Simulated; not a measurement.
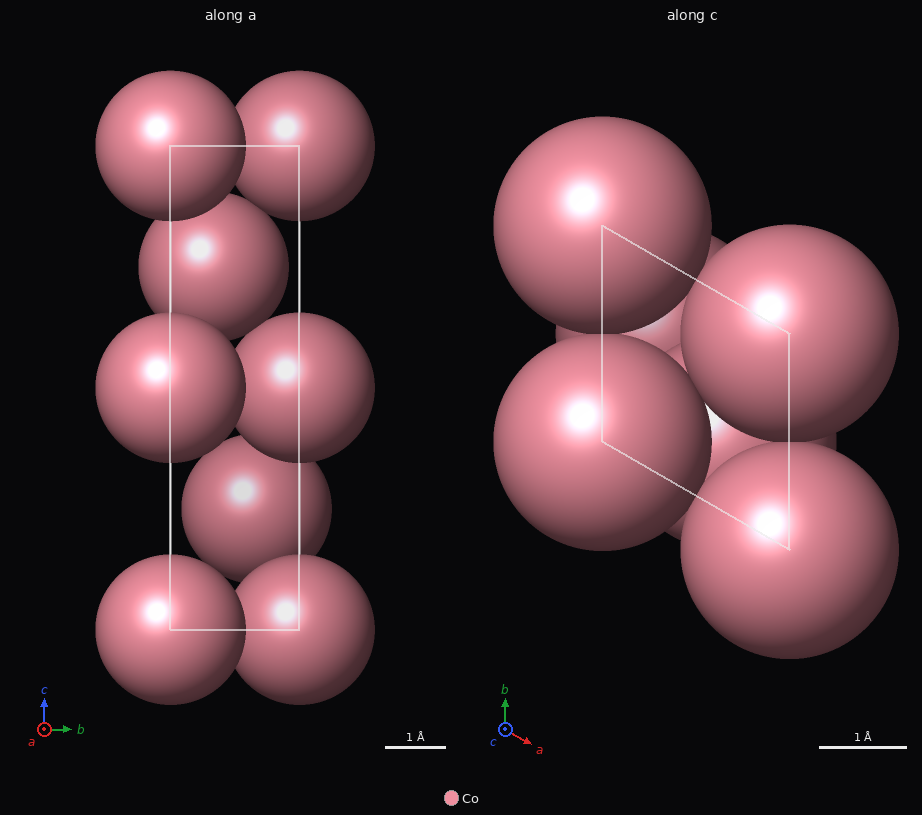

We look at a space-filling model of the crystal along the a axis and along the c axis. The lines enclose the conventional unit cell; boundary atoms appear with their images.

Co, space group P6_3/mmc (No. 194), a = 2.49 Å, b = 2.49 Å, c = 8.09 Å, α = 90.00°, β = 90.00°, γ = 120.00°.

Setup: unnamed code, DFT PBE, scalar-relativistic, plane waves, PAW; a cutoff energy of 420 eV, k-points about 0.19 Å⁻¹ apart, Gaussian smearing of 0.15 eV, collinear spins. The state is ferromagnetic, in a cell of 8 atoms.

> Predict the gap.

No gap: in this calculation bands cross the Fermi level.

> Under what pressure is the structure?

The computed pressure is 0.2 GPa (compressed: it would expand).

The structure was taken from a structure listed in the Materials Project. Earlier steps of the study, as a rule a relaxation of our own, may have changed the cell and positions, so they can lie some per cent off the listed ones. A calculation with the program used it as input.

The PBE single point behind this (8 atoms in its input) took 3.6 min on 2 threads of Intel Xeon at 2.5 GHz (Skylake/Cascade Lake), with a peak memory of 1.5 GiB. The host was shared, and the program was a development build.
